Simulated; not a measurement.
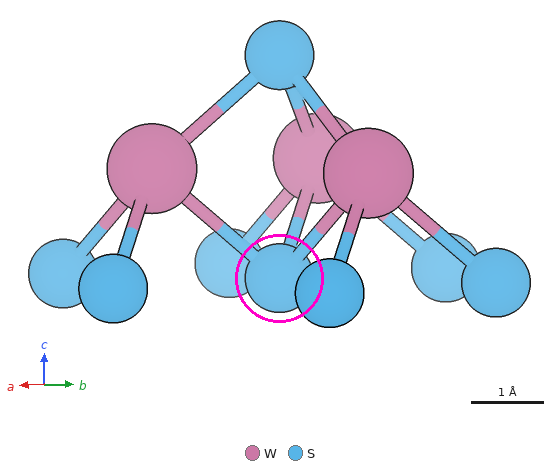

Perfect WS2. The picture is a ball-and-stick view of the atoms within 3.3 Å of one point, seen from a free direction.

Method: DFT PBE, scalar-relativistic, plane waves, PAW. Settings: plane-wave cutoff 420 eV; k-point mesh 2 × 2 × 2; occupations gaussian; smearing width 0.01 eV; collinear spin. The cell is small and the k-mesh coarse, so the numbers are rough. A uniform background neutralises the charged cell. The axes drawn are those of the host's conventional cell.

A sulfur atom is replaced by selenium at the ringed place, in charge state −1. The supercell has 42 sites, and the atoms are relaxed at the host's cell.

Q: Predict the relaxed surroundings of the defect.

A: In the host the S atom has 3 W at 2.42 Å; the Se atom ends with 3 W at 2.56 Å. Of the host's atoms, a sulfur atom moves furthest from its site, by 0.03 Å. The Se atom itself moves 0.18 Å from where it was put.

The relaxed defect, seen from the same direction:

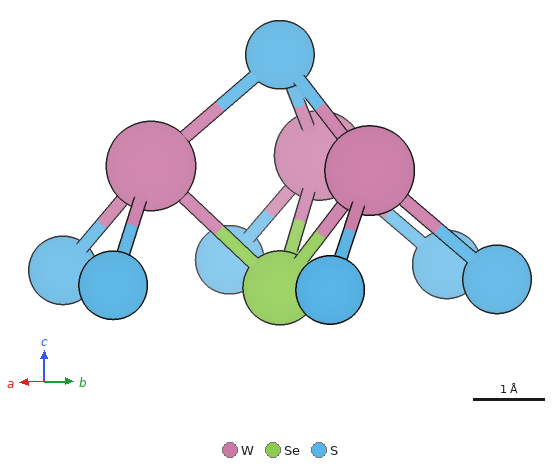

Wall time of the runs with 42 atoms in the input, where recorded: PBE single point, 21 s on 4 threads of Arm Neoverse V1; PBE relaxation, 3.7 min on 4 threads of Arm Neoverse V2. Each time covers all that its run computed. The machines were shared with other jobs. The program was a development build.
